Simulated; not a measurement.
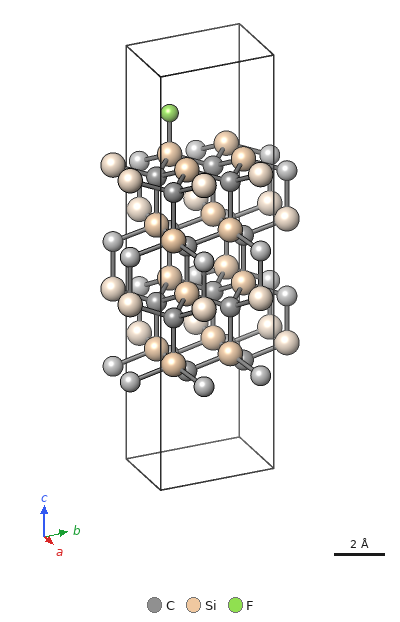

Fig. 1: The starting structure (ball-and-stick view of the cell of the calculation, with the vacuum cut short, seen slightly off an axis; neighbours outside the cell are drawn fainter). An atom can appear more than once, as a periodic image.

# Run report: Si16C16F, geometry relaxation (part 1 of 5)

Si16C16F (slab, 33 atoms in the cell), computed with DFT PBE, scalar-relativistic, plane waves, PAW, PAW set soft_1, spin-polarised.

The structure derives from an entry of the Crystallography Open Database. The input holds or restrains some coordinates. Forces given for the steps count only the free coordinates. Figures and captions count atoms from 1; the log counts them from 0 in places.

### The input
```yaml
crystal:
  lattice:
    - [6.184029488, 0.0, 0.0]
    - [-3.092014744, 5.3555266343, 0.0]
    - [0.0, 0.0, 23.7337352183]
  atoms:
    - { symbol: C, position: [0.1666666667, 0.3333333333, 0.168536472] }
    - { symbol: C, position: [0.1666666667, 0.8333333333, 0.168536472] }
    - { symbol: C, position: [0.6666666667, 0.3333333333, 0.168536472] }
    - { symbol: C, position: [0.6666666667, 0.8333333333, 0.168536472] }
    - { symbol: Si, position: [0.3333333333, 0.1666666667, 0.1950726555] }
    - { symbol: Si, position: [0.3333333333, 0.6666666667, 0.1950726555] }
    - { symbol: Si, position: [0.8333333333, 0.1666666667, 0.1950726555] }
    - { symbol: Si, position: [0.8333333333, 0.6666666667, 0.1950726555] }
    - { symbol: C, position: [0.3333333333, 0.1666666667, 0.2754269573] }
    - { symbol: C, position: [0.3333333333, 0.6666666667, 0.2754269573] }
    - { symbol: C, position: [0.8333333333, 0.1666666667, 0.2754269573] }
    - { symbol: C, position: [0.8333333333, 0.6666666667, 0.2754269573] }
    - { symbol: Si, position: [0.1666666667, 0.3333333333, 0.3019631409] }
    - { symbol: Si, position: [0.1666666667, 0.8333333333, 0.3019631409] }
    - { symbol: Si, position: [0.6666666667, 0.3333333333, 0.3019631409] }
    - { symbol: Si, position: [0.6666666667, 0.8333333333, 0.3019631409] }
    - { symbol: C, position: [0.1666666667, 0.3333333333, 0.3835940398] }
    - { symbol: C, position: [0.1666666667, 0.8333333333, 0.3835940398] }
    - { symbol: C, position: [0.6666666667, 0.3333333333, 0.3835940398] }
    - { symbol: C, position: [0.6666666667, 0.8333333333, 0.3835940398] }
    - { symbol: Si, position: [0.3333333333, 0.1666666667, 0.4085742431] }
    - { symbol: Si, position: [0.3333333333, 0.6666666667, 0.4085742431] }
    - { symbol: Si, position: [0.8333333333, 0.1666666667, 0.4085742431] }
    - { symbol: Si, position: [0.8333333333, 0.6666666667, 0.4085742431] }
    - { symbol: C, position: [0.3333333333, 0.1666666667, 0.4915761222] }
    - { symbol: C, position: [0.3333333333, 0.6666666667, 0.4915761222] }
    - { symbol: C, position: [0.8333333333, 0.1666666667, 0.4915761222] }
    - { symbol: C, position: [0.8333333333, 0.6666666667, 0.4915761222] }
    - { symbol: Si, position: [0.1666666667, 0.3333333333, 0.5154576431] }
    - { symbol: Si, position: [0.1666666667, 0.8333333333, 0.5154576431] }
    - { symbol: Si, position: [0.6666666667, 0.3333333333, 0.5154576431] }
    - { symbol: Si, position: [0.6666666667, 0.8333333333, 0.5154576431] }
    - { symbol: F, position: [0.1666666667, 0.3333333333, 0.5862429614], spin: 1.0 }
basis:
  ecutwfc: 420
kpoints:
  mp_grid: { grid: [6, 6, 1] }
hamiltonian:
  xc: pbe
  pseudopotentials: { kind: paw, paw: { folder: soft_1 } }
scf:
  occupations: { method: gaussian, width: 0.05 }
output:
  forces: true
  eigenvalues: true
  populations: true
  write_density: true
  write_potential: true
  elf: true
  volumetric_format: npy
magnetization:
  spin_polarized: true
relax:
  adjacent_minimum: "off"
  f_tol: 0.025
  max_steps: 16
  constraints:
    - { sites: [0, 1, 2, 3, 4, 5, 6, 7, 8, 9, 10, 11, 12, 13, 14, 15, 16, 17, 18, 19, 20, 21, 22, 23, 24, 25, 26, 27, 28, 29, 30, 31] }
    - { sites: [32], fix: xy }
efield:
  axis: 3
  dipole_correction: true
  ramp_width: 0.04
```

Command:
```bash
dft run input.yaml --threads 4 --pin off --max-ram 12288MiB --backend cpu --events-out ev --progress --plain --runs-dir out
```

### Output
```
Engine: dft, aarch64-unknown-linux-gnu
Pseudopotentials: kind: paw
Pseudopotential: C, paw, valence charge 4, recommended cutoff 420 eV (normal), [file]
Pseudopotential: Si, paw, valence charge 4, recommended cutoff 420 eV (normal), [file]
Pseudopotential: F, paw, valence charge 7, recommended cutoff 420 eV (normal), [file]
Functional definition: PBE
  parameter kappa = 0.804
  parameter beta = 0.06672455060314922
  exchange = pbe_x(kappa = kappa, mu = beta*pi^2/3)
  correlation = pbe_c(beta = beta)
Crystal: 33 atoms, lattice volume = 786.031 Å³
Basis set: ecut = 420 eV, 15385 PW (Γ), exchange–correlation on 90×90×320 points (8 copies of the dense FFT grid, shifted against one another)
Bands: 101, of which v1, the nominal top of the filled ones, is band 68 counted from 1 (67 counted from 0)
Symmetry: 6 space group operations
k-points: 7 of 36 (time reversal used)
Non-local potential: C, projectors of the file, l = 0: 2, l = 1: 2, l = 2: 1
Non-local potential: Si, projectors of the file, l = 0: 2, l = 1: 2, l = 2: 1
Non-local potential: F, projectors of the file, l = 0: 2, l = 1: 2, l = 2: 1
PAW form: soft (Blöchl's): semilocal exchange-correlation on the pseudo side does not see the compensation charge
PAW one-centre angular grid: C, 110 points (default); XC on 64 Gauss nodes
PAW one-centre angular grid: Si, 110 points (default); XC on 64 Gauss nodes
PAW one-centre angular grid: F, 110 points (default); XC on 64 Gauss nodes
Initial density: superposition of atomic densities (neutral atoms: chi_scale 0, normalization atom)
Starting moments: Σ|m| = 1 μB on 1 of 33 sites
Initial wavefunctions: pseudopotential atomic-orbital guess
Functional: x = pbe(κ = 0.804, μ = 0.2195149727645171), c = pbe(β = 0.06672455060314922)
```

Time and hardware: a run of the PBE relaxation behind this (33 atoms in its input) took 4.7 min of wall time on 4 threads of Arm Neoverse V1, with a peak memory of 2.3 GiB. The host was shared with other jobs. The program was a development build.
